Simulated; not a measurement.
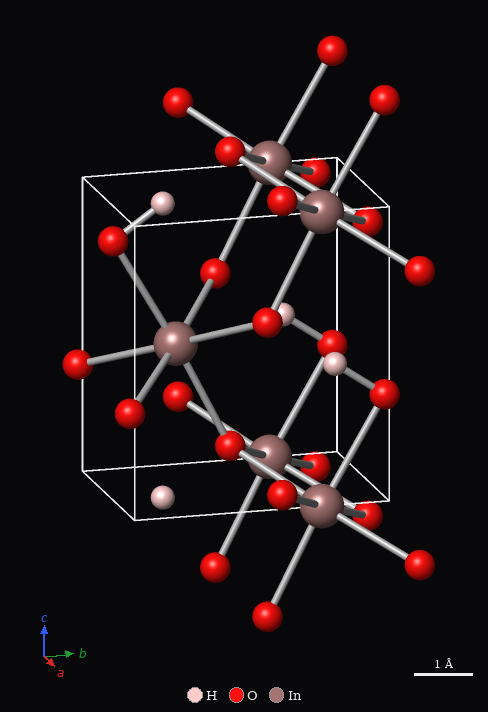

We look at a ball-and-stick model of the crystal slightly off an axis. Atoms at the boundary of the conventional unit cell (the box) are drawn once for each face, edge or corner they touch. Some neighbours outside the box are added. Cell: a = 3.30 Å, b = 4.60 Å, c = 5.31 Å, α = 90.00°, β = 90.00°, γ = 90.00°.

The picture shows a structure as deposited in the Crystallography Open Database, scaled to 102.7 % of the listed volume; the geometry isn't optimised. An electronic-structure calculation with the program was run on it.

**Notes on the structure:**

The structure is one of InHO2. The atoms follow space group Pmn2_1 (No. 31); the Bravais lattice is primitive orthorhombic. One cell contains 2 In, 2 H, 4 O, 8 atoms in all. H is linked to one O at about 1.1 Å. Each In atom has six O in a distorted octahedral arrangement at about 2.2 Å around it. O takes two kinds of site: 2a with three In and one H in a distorted tetrahedral arrangement (about 2.2 Å to In, 1.1 Å to H); 2a with three In at about 2.2 Å. The bonds build a three-dimensional framework.

Electronic-structure method: unnamed code, DFT, PAW plane waves, r2SCAN. Parameters: cutoff 500 eV, k-points about 0.24 Å⁻¹ apart, Fermi-Dirac smearing of 0.024 eV, no spin polarisation.

**Is it conducting or gapped at this level?**

A semiconductor at this level, with a gap of 2.54 eV on the k-mesh.

**How are the electrons shared out in a Bader analysis?**

In +1.98 e; H +0.62 e; O -1.30 e.

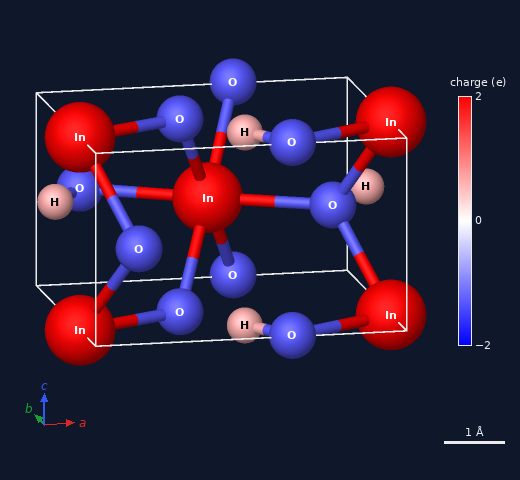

The atoms coloured by those charges. The run's cell of 8 atoms is drawn, so axes and origin can differ from the first picture.

**Does the calculation find this structure at rest?**

No. The largest force is 1.09 eV/Å, on O. The pressure is -3.4 GPa, so the cell would contract. The stress isn't hydrostatic: its largest component is 5.6 GPa in size.

Run time: the run behind this (8 atoms in its input) took 93 s on one thread (processor not recorded). The program was a development build.
